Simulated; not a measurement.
**Two runs on TiAl**

System: TiAl (P4mm, 2 atoms in the cell).
Method of the first run: DFT, PBEsol, plane waves, PAW, Ueff = 3 eV on Ti d, no spin polarisation.

The structure derives from a Materials Project entry. Text and figures count atoms from 1; the logs count them from 0 in places.

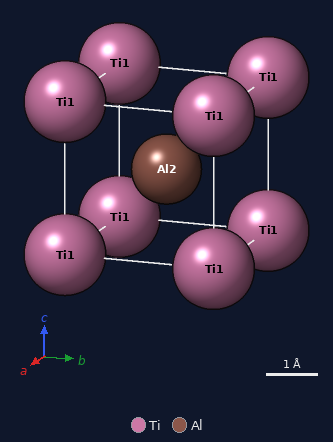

**Figure 1.** The structure (spheres-only view of the cell of the calculation, set on other vectors, seen slightly off an axis; atoms are numbered from 1 in the order of the input).

Input, the first run:
```yaml
crystal:
  lattice:
    - [3.1564740774, 0.0, 0.0]
    - [0.0, 3.1564740774, 0.0]
    - [0.0, 0.0, 3.1564740774]
  atoms:
    - { symbol: Ti, position: [0.0, 0.0, 0.0] }
    - { symbol: Al, position: [0.4801994255, 0.5, 0.5] }
basis:
  ecutwfc: 420
kpoints:
  mp_grid: { grid: [20, 20, 20] }
hamiltonian:
  xc: pbesol
  hubbard: { sites: [{ species: Ti, l: d, u_eff: 3.0 }], double_counting: fll }
scf:
  occupations: { method: gaussian, width: 0.15 }
output:
  forces: true
  eigenvalues: true
  stress: true
```

Command:
```bash
dft run input.yaml --threads 1 --pin off --max-ram 2560MiB --backend cpu --events-out ev --progress --plain --runs-dir out
```

Hardware: 1 thread of AMD EPYC (Zen 5), 32 GiB of memory available, shared host.

Output, shortened to warnings, some set-up lines, iterations and results (the first run):
```
Basis set: ecut = 420 eV, 619 PW (Γ), exchange–correlation on 48×48×48 points (8 copies of the dense FFT grid, shifted against one another)
Symmetry: 8 space group operations
k-points: 726 of 8000 (time reversal used)
Initial density: superposition of atomic densities (chi_scale 0.1, normalization cell, long waves kept (reshape's long-wave potential 0.00 eV rms))
[...]
SCF iter   1: F=—  HF=-2996.072457 eV  |F-HF|=—  |Δ(HF+E_count)|=         —  Δρ=6.13e-2  dr2=1.38e0  ethr=3.10e-3  ⟨swp⟩=5.0  Hψ=44510  notcnv=0
SCF iter   2: F=—  HF=-2995.859378 eV  |F-HF|=—  |Δ(HF+E_count)|=   2.13e-1  Δρ=2.28e-2  dr2=1.23e-1  ethr=3.10e-3  ⟨swp⟩=2.7  Hψ=22597  notcnv=0  defer=60
SCF iter   3: F=—  HF=-2995.925095 eV  |F-HF|=—  |Δ(HF+E_count)|=   6.57e-2  Δρ=1.16e-2  dr2=2.32e-2  ethr=8.18e-4  ⟨swp⟩=2.4  Hψ=13291  notcnv=0  defer=60
SCF iter   4: F=—  HF=-2995.970563 eV  |F-HF|=—  |Δ(HF+E_count)|=   4.55e-2  Δρ=2.38e-3  dr2=9.70e-4  ethr=1.55e-4  ⟨swp⟩=2.0  Hψ=14388  notcnv=0  defer=60
SCF iter   5: F=—  HF=-2995.972285 eV  |F-HF|=—  |Δ(HF+E_count)|=   1.72e-3  Δρ=1.18e-3  dr2=6.35e-4  ethr=6.47e-6  ⟨swp⟩=2.1  Hψ=14980  notcnv=0  defer=60
SCF iter   6: F=—  HF=-2995.972085 eV  |F-HF|=—  |Δ(HF+E_count)|=   2.00e-4  Δρ=1.86e-4  dr2=1.12e-5  ethr=4.24e-6  ⟨swp⟩=2.3  Hψ=12496  notcnv=0  defer=60
SCF iter   7: F=—  HF=-2995.972087 eV  |F-HF|=—  |Δ(HF+E_count)|=   1.57e-6  Δρ=4.40e-5  dr2=3.57e-7  ethr=7.47e-8  ⟨swp⟩=2.5  Hψ=13231  notcnv=0  defer=60
SCF iter   8: F=-2995.972086 eV  HF=-2995.972086 eV  |F-HF|=3.40e-9  |Δ(HF+E_count)|=   1.75e-7  Δρ=5.19e-6  dr2=7.32e-9  ethr=6.67e-10  ⟨swp⟩=5.3  Hψ=39295  notcnv=0
SCF 1 converged in 8 iterations: F = -2995.972086 eV  dr2 = 7.32e-9
SCF converged after 8 iterations
Free energy (F): -2995.972086 eV
Harris-Foulkes:  -2995.972086 eV  (|F-HF|=3.40e-9)
Internal energy: -2995.954918 eV  (E = F + TS)
E sigma→0 (E₀):  -2995.963502 eV
Entropy (-TS):   -0.017168 eV (-8.584 meV/atom)
Fermi energy:    11.883371 eV
--- Per-component energies (eV) ---
  E_band       = -159.598729
  E_kinetic    = 296.655623
  E_local      = -1007.538051  (includes V_loc(G=0)·N_el)
  E_nonlocal   = 20.151680
  E_hartree    = 427.986415
  E_xc         = -136.989934
  E_vxc        = -151.791428  (∫ρ·V_xc dr)
  E_hubbard    = 2.907939  (on-site DFT+U / exact-exchange correction)
  E_vhub       = 1.271970  (the Hubbard potential's part of the band-sum identity)
  E_paw        = -1477.536158  (= ΣΔE_a)
  E_vpaw       = -174.317972  (= ΣTr[D̂ρ^β])
  E_aug_tail   = 0.000109  (compensation charges beyond the density's cutoff)
  E_ewald      = -1121.751064
  E_core_change = 0.158523  (= ΣΔE_core)
  E_smearing   = -0.017168  (= −TS)
  E_closure    = -0.000000  (closes the sum)
  Σ components = -2995.972086   (vs F -2995.972086, Δ=0.00e0)
--- Forces (eV/Å), atoms counted from 1 ---
  atom   1  Ti    -0.43411951    -0.00000000     0.00000000
  atom   2  Al     0.43411288     0.00000000     0.00000000
  max |Σ_I F_I| component: 6.63e-6 eV/Å
--- Stress (GPa, compression-positive) ---
        2.830854       0.000000       0.000000
        0.000000       3.054113       0.000000
        0.000000       0.000000       3.054113
  P = ⅓ Tr σ = 2.9797 GPa (29.797 kbar)
Occupation matrices written to [file]
```

For the second run the input was changed thus:
```diff
-  hubbard: { sites: [{ species: Ti, l: d, u_eff: 3.0 }], double_counting: fll }
```

Predict how the results change.

The total energies belong to different models, so their difference says nothing on which is more stable or more accurate. The pressure goes from 2.98 to 0.18 GPa. The largest force goes from 0.434 to 0.413 eV/Å. The SCF takes 6 iterations against 8. On the same kind of shared host the second run took about 0.56 times as long. The two runs start from different initial densities, which also moves the count.

Output, shortened to warnings, some set-up lines, iterations and results (the second run):
```
Basis set: ecut = 420 eV, 619 PW (Γ), exchange–correlation on 48×48×48 points (8 copies of the dense FFT grid, shifted against one another)
Symmetry: 8 space group operations
k-points: 726 of 8000 (time reversal used)
Initial density: superposition of atomic densities (neutral atoms: chi_scale 0, normalization atom), corrected by the library's trained network
[...]
SCF iter   1: F=—  HF=-2998.989049 eV  |F-HF|=—  |Δ(HF+E_count)|=         —  Δρ=5.18e-3  dr2=1.29e-2  ethr=1.77e-3  ⟨swp⟩=5.0  Hψ=45085  notcnv=0
SCF iter   2: F=—  HF=-2998.987204 eV  |F-HF|=—  |Δ(HF+E_count)|=   1.85e-3  Δρ=3.67e-3  dr2=7.65e-3  ethr=8.57e-5  ⟨swp⟩=1.0  Hψ=14520  notcnv=0
SCF iter   3: F=—  HF=-2998.985180 eV  |F-HF|=—  |Δ(HF+E_count)|=   2.02e-3  Δρ=5.63e-4  dr2=4.16e-5  ethr=5.10e-5  ⟨swp⟩=2.1  Hψ=10910  notcnv=0
SCF iter   4: F=—  HF=-2998.985179 eV  |F-HF|=—  |Δ(HF+E_count)|=   5.10e-7  Δρ=1.12e-4  dr2=2.59e-6  ethr=2.77e-7  ⟨swp⟩=2.9  Hψ=14734  notcnv=0
SCF iter   5: F=—  HF=-2998.985178 eV  |F-HF|=—  |Δ(HF+E_count)|=   7.31e-7  Δρ=2.03e-5  dr2=1.57e-7  ethr=1.73e-8  ⟨swp⟩=2.4  Hψ=13343  notcnv=0
SCF iter   6: F=-2998.985178 eV  HF=-2998.985178 eV  |F-HF|=1.01e-9  |Δ(HF+E_count)|=   5.84e-8  Δρ=3.91e-6  dr2=1.83e-9  ethr=6.67e-10  ⟨swp⟩=4.5  Hψ=27804  notcnv=0
SCF 1 converged in 6 iterations: F = -2998.985178 eV  dr2 = 1.83e-9
SCF converged after 6 iterations
Free energy (F): -2998.985178 eV
Harris-Foulkes:  -2998.985178 eV  (|F-HF|=1.01e-9)
Internal energy: -2998.957908 eV  (E = F + TS)
E sigma→0 (E₀):  -2998.971543 eV
Entropy (-TS):   -0.027270 eV (-13.635 meV/atom)
Fermi energy:    11.635374 eV
--- Per-component energies (eV) ---
  E_band       = -158.264697
  E_kinetic    = 297.298140
  E_local      = -1011.487413  (includes V_loc(G=0)·N_el)
  E_nonlocal   = 20.742007
  E_hartree    = 430.984946
  E_xc         = -136.942731
  E_vxc        = -151.747751  (∫ρ·V_xc dr)
  E_paw        = -1477.960425  (= ΣΔE_a)
  E_vpaw       = -175.039611  (= ΣTr[D̂ρ^β])
  E_aug_tail   = 0.000109  (compensation charges beyond the density's cutoff)
  E_ewald      = -1121.751064
  E_core_change = 0.158523  (= ΣΔE_core)
  E_smearing   = -0.027270  (= −TS)
  E_closure    = -0.000000  (closes the sum)
  Σ components = -2998.985178   (vs F -2998.985178, Δ=0.00e0)
--- Forces (eV/Å), atoms counted from 1 ---
  atom   1  Ti    -0.41275488    -0.00000000     0.00000000
  atom   2  Al     0.41274876     0.00000000     0.00000000
  max |Σ_I F_I| component: 6.12e-6 eV/Å
--- Stress (GPa, compression-positive) ---
        0.052520       0.000000       0.000000
        0.000000       0.244159       0.000000
        0.000000       0.000000       0.244159
  P = ⅓ Tr σ = 0.1803 GPa (1.803 kbar)
```

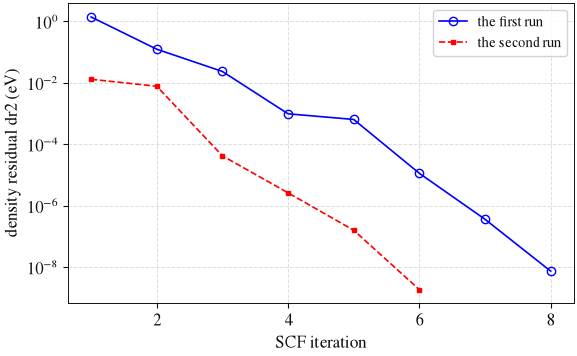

**Figure 2.** Convergence of the two runs: density residual dr2 against the SCF iteration. The first run takes 8 iterations in all, and the second run takes 6.

The two runs side by side:

```csv
quantity,the first run,the second run
outcome,converged,converged
free energy per atom (eV),−1497.9860,−1499.4926
"energy per atom, smearing taken to zero (eV)",−1497.9818,−1499.4858
gap on the mesh (eV),0.00,0.00
pressure (GPa),2.98,0.18
largest force (eV/Å),0.434,0.413
SCF iterations,8,6
irreducible k-points,726,726
plane waves at Γ,619,619
wall time (shared host),17 s,9.2 s
```
